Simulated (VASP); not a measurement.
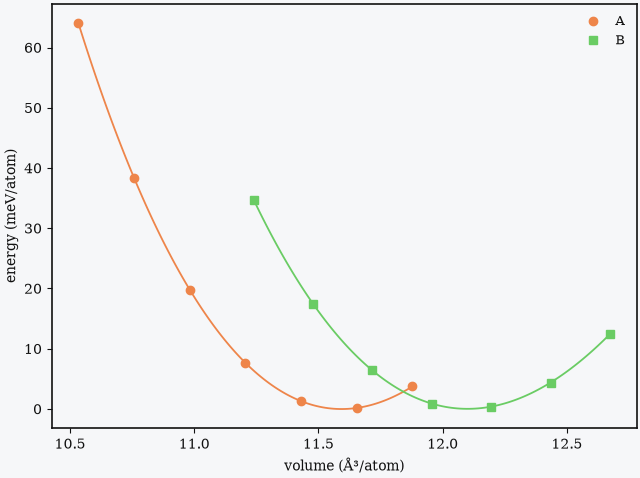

The figure compares two calculations of the energy against volume, each curve from its own zero. The first is for AlNi, space group Pm-3m (No. 221).

The cell holds 2 atoms.

Calculation (VASP 6.6.1): plane-wave DFT, collinear spins; energies at scaled volumes of the given cell, shape and fractions fixed, counted from the fit's minimum, third-order Birch-Murnaghan fit. Level: PBE, collinear spin.

- k mesh: 9×9×9
- occupations: Fermi–Dirac
- smearing width: 0.05 eV
- potentials: VASP PAW PBE potentials, recommended
- wave cutoff: 520 eV

In the second, Ni is replaced by Co on all its sites, which gives AlCo in the same structure.

**Which of A and B is the second calculation, and what did the change do?**

A. The equilibrium volume falls from 12.10 to 11.59 Å³/atom (−4.2 %) and the bulk modulus rises from 159 to 179 GPa (+13 %).

V0 and the bulk modulus come from third-order Birch–Murnaghan fits.

Wall times with 2 atoms in the input: PBE single point (2 runs), 15 to 18 s each; PBE equation of state (13 runs), 17 s to 2.4 min each. They ran on one MPI rank of Intel Xeon Platinum 8488C (Sapphire Rapids). This isn't a like-for-like benchmark. The hosts were shared with other jobs, which can slow a run.
